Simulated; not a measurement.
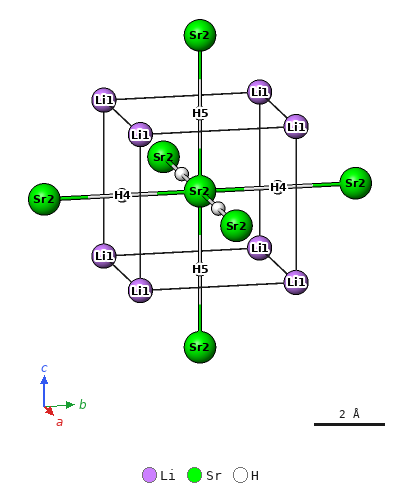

**Figure 1.** The input geometry of the first run (ball-and-stick view of the cell of the calculation, seen slightly off an axis; bonded neighbours outside the cell are drawn too; atoms are numbered from 1 in the order of the input).

# SrLiH3: one change and its effect

System: SrLiH3 (Pm-3m, 5 atoms in the cell).
Method of the first run: DFT PBE, scalar-relativistic, plane waves, PAW, no spin polarisation.

The structure derives from a Materials Project entry. Text and figures count atoms from 1; the logs count them from 0 in places.

**The input, the first run**
```yaml
crystal:
  lattice:
    - [4.630791, 0.0, 0.0]
    - [0.0, 4.630791, 0.0]
    - [0.0, 0.0, 4.630791]
  atoms:
    - { symbol: Li, position: [0.0, 0.0, 0.0] }
    - { symbol: Sr, position: [0.5, 0.5, 0.5] }
    - { symbol: H, position: [0.0, 0.5, 0.5] }
    - { symbol: H, position: [0.5, 0.0, 0.5] }
    - { symbol: H, position: [0.5, 0.5, 0.0] }
basis:
  ecutwfc: 420
kpoints:
  mp_grid: { grid: [8, 8, 8] }
hamiltonian:
  xc: pbe
scf:
  occupations: { method: gaussian, width: 0.05 }
output:
  forces: true
  stress: true
  eigenvalues: true
```

Command:
```bash
dft run input.yaml --threads 1 --pin off --max-ram 1228MiB --backend cpu --events-out ev --progress --plain --runs-dir out
```

Hardware: 1 thread of an Arm (aarch64) CPU, shared host.

**Output, shortened to warnings, some set-up lines, iterations and results (the first run)**
```
Basis set: ecut = 420 eV, 1935 PW (Γ), exchange–correlation on 64×64×64 points (8 copies of the dense FFT grid, shifted against one another)
Symmetry: 48 space group operations
k-points: 35 of 512
Initial density: superposition of atomic densities (neutral atoms: chi_scale 0, normalization atom), corrected by the library's trained network
[...]
SCF iter   1: F=—  HF=-3796.688309 eV  |F-HF|=—  |Δ(HF+E_count)|=         —  Δρ=1.10e-3  dr2=1.72e-3  ethr=1.77e-3  ⟨swp⟩=7.5  Hψ=3368  notcnv=0
SCF iter   2: F=—  HF=-3796.689511 eV  |F-HF|=—  |Δ(HF+E_count)|=   1.20e-3  Δρ=6.72e-4  dr2=5.99e-4  ethr=1.08e-5  ⟨swp⟩=2.7  Hψ=1076  notcnv=0  defer=3
SCF iter   3: F=—  HF=-3796.690178 eV  |F-HF|=—  |Δ(HF+E_count)|=   6.67e-4  Δρ=1.62e-4  dr2=4.11e-5  ethr=3.74e-6  ⟨swp⟩=3.0  Hψ=775  notcnv=0
SCF iter   4: F=—  HF=-3796.690180 eV  |F-HF|=—  |Δ(HF+E_count)|=   1.65e-6  Δρ=5.48e-5  dr2=4.09e-6  ethr=2.57e-7  ⟨swp⟩=2.0  Hψ=525  notcnv=0
SCF iter   5: F=-3796.690181 eV  HF=-3796.690181 eV  |F-HF|=8.16e-8  |Δ(HF+E_count)|=   6.66e-7  Δρ=9.75e-6  dr2=9.01e-8  ethr=2.55e-8  ⟨swp⟩=2.0  Hψ=525  notcnv=0
SCF iter   6: F=-3796.690181 eV  HF=-3796.690181 eV  |F-HF|=4.79e-10  |Δ(HF+E_count)|=   1.06e-7  Δρ=1.54e-6  dr2=4.21e-9  ethr=5.63e-10  ⟨swp⟩=3.9  Hψ=2145  notcnv=0
SCF 1 converged in 6 iterations: F = -3796.690181 eV  dr2 = 4.21e-9
SCF converged after 6 iterations
Free energy (F): -3796.690181 eV
Harris-Foulkes:  -3796.690181 eV  (|F-HF|=4.79e-10)
Internal energy: -3796.690181 eV  (E = F + TS)
E sigma→0 (E₀):  -3796.690181 eV
Fermi energy:    1.517266 eV
--- Per-component energies (eV) ---
  E_band       = -246.587229
  E_kinetic    = 305.872773
  E_local      = -1036.904734  (includes V_loc(G=0)·N_el)
  E_nonlocal   = 173.051657
  E_hartree    = 287.982722
  E_xc         = -210.103274
  E_vxc        = -209.372713  (∫ρ·V_xc dr)
  E_paw        = -2717.019285  (= ΣΔE_a)
  E_vpaw       = -55.195729  (= ΣTr[D̂ρ^β])
  E_aug_tail   = -0.003540  (compensation charges beyond the density's cutoff)
  E_ewald      = -599.566499
  E_smearing   = -0.000000  (= −TS)
  E_closure    = -0.000000  (closes the sum)
  Σ components = -3796.690181   (vs F -3796.690181, Δ=0.00e0)
--- Forces (eV/Å), atoms counted from 1 ---
  atom   1  Li    -0.00000000     0.00000000     0.00000000
  atom   2  Sr     0.00000000     0.00000000    -0.00000000
  atom   3  H      0.00000000    -0.00000000     0.00000000
  atom   4  H      0.00000000    -0.00000000     0.00000000
  atom   5  H      0.00000000    -0.00000000    -0.00000000
  max |Σ_I F_I| component: 2.63e-30 eV/Å
--- Stress (GPa, compression-positive) ---
        0.180045      -0.000000       0.000000
       -0.000000       0.180045       0.000000
        0.000000       0.000000       0.180045
  P = ⅓ Tr σ = 0.1800 GPa (1.800 kbar)
```

For the second run the input was changed thus:
```diff
-  mp_grid: { grid: [8, 8, 8] }
+  mp_grid: { grid: [6, 6, 6] }
```

What does this change do to the results?

The free energy of the second run is 0.01 meV per atom lower, which measures how much it depends on this numerical setting. The number of SCF iterations is the same. The irreducible k-points go from 35 to 20.

**Output, shortened to warnings, some set-up lines, iterations and results (the second run)**
```
Basis set: ecut = 420 eV, 1935 PW (Γ), exchange–correlation on 64×64×64 points (8 copies of the dense FFT grid, shifted against one another)
Symmetry: 48 space group operations
k-points: 20 of 216
Initial density: superposition of atomic densities (neutral atoms: chi_scale 0, normalization atom), corrected by the library's trained network
[...]
SCF iter   1: F=—  HF=-3796.688109 eV  |F-HF|=—  |Δ(HF+E_count)|=         —  Δρ=1.10e-3  dr2=1.79e-3  ethr=1.77e-3  ⟨swp⟩=7.5  Hψ=1943  notcnv=0
SCF iter   2: F=—  HF=-3796.689539 eV  |F-HF|=—  |Δ(HF+E_count)|=   1.43e-3  Δρ=6.66e-4  dr2=5.78e-4  ethr=1.12e-5  ⟨swp⟩=2.8  Hψ=613  notcnv=0  defer=2
SCF iter   3: F=—  HF=-3796.690207 eV  |F-HF|=—  |Δ(HF+E_count)|=   6.68e-4  Δρ=1.46e-4  dr2=4.40e-5  ethr=3.61e-6  ⟨swp⟩=2.8  Hψ=411  notcnv=0
SCF iter   4: F=—  HF=-3796.690208 eV  |F-HF|=—  |Δ(HF+E_count)|=   5.29e-7  Δρ=4.96e-5  dr2=3.65e-6  ethr=2.75e-7  ⟨swp⟩=2.0  Hψ=303  notcnv=0
SCF iter   5: F=—  HF=-3796.690208 eV  |F-HF|=—  |Δ(HF+E_count)|=   2.16e-7  Δρ=1.00e-5  dr2=1.01e-7  ethr=2.28e-8  ⟨swp⟩=2.0  Hψ=300  notcnv=0
SCF iter   6: F=-3796.690208 eV  HF=-3796.690208 eV  |F-HF|=3.77e-10  |Δ(HF+E_count)|=   8.23e-8  Δρ=1.56e-6  dr2=4.57e-9  ethr=6.25e-10  ⟨swp⟩=6.7  Hψ=1224  notcnv=0
SCF 1 converged in 6 iterations: F = -3796.690208 eV  dr2 = 4.57e-9
SCF converged after 6 iterations
Free energy (F): -3796.690208 eV
Harris-Foulkes:  -3796.690208 eV  (|F-HF|=3.77e-10)
Internal energy: -3796.690208 eV  (E = F + TS)
E sigma→0 (E₀):  -3796.690208 eV
Fermi energy:    1.517286 eV
--- Per-component energies (eV) ---
  E_band       = -246.586788
  E_kinetic    = 305.872767
  E_local      = -1036.905025  (includes V_loc(G=0)·N_el)
  E_nonlocal   = 173.051638
  E_hartree    = 287.983043
  E_xc         = -210.103303
  E_vxc        = -209.372761  (∫ρ·V_xc dr)
  E_paw        = -2717.019289  (= ΣΔE_a)
  E_vpaw       = -55.195719  (= ΣTr[D̂ρ^β])
  E_aug_tail   = -0.003540  (compensation charges beyond the density's cutoff)
  E_ewald      = -599.566499
  E_smearing   = -0.000000  (= −TS)
  E_closure    = 0.000000  (closes the sum)
  Σ components = -3796.690208   (vs F -3796.690208, Δ=0.00e0)
--- Forces (eV/Å), atoms counted from 1 ---
  atom   1  Li    -0.00000000     0.00000000    -0.00000000
  atom   2  Sr     0.00000000    -0.00000000     0.00000000
  atom   3  H      0.00000000     0.00000000     0.00000000
  atom   4  H     -0.00000000    -0.00000000     0.00000000
  atom   5  H      0.00000000     0.00000000    -0.00000000
  max |Σ_I F_I| component: 3.70e-31 eV/Å
--- Stress (GPa, compression-positive) ---
        0.179972      -0.000000       0.000000
       -0.000000       0.179972       0.000000
        0.000000       0.000000       0.179972
  P = ⅓ Tr σ = 0.1800 GPa (1.800 kbar)
```

**The two runs side by side**

| quantity | the first run | the second run |
| --- | --- | --- |
| outcome | converged | converged |
| free energy per atom (eV) | −759.3380 | −759.3380 |
| gap on the mesh (eV) | 1.83 | 1.83 |
| pressure (GPa) | 0.18 | 0.18 |
| largest force (eV/Å) | 0.000 | 0.000 |
| SCF iterations | 6 | 6 |
| irreducible k-points | 35 | 20 |
| plane waves at Γ | 1935 | 1935 |
| wall time (shared host) | 2.8 s | 1.7 s |
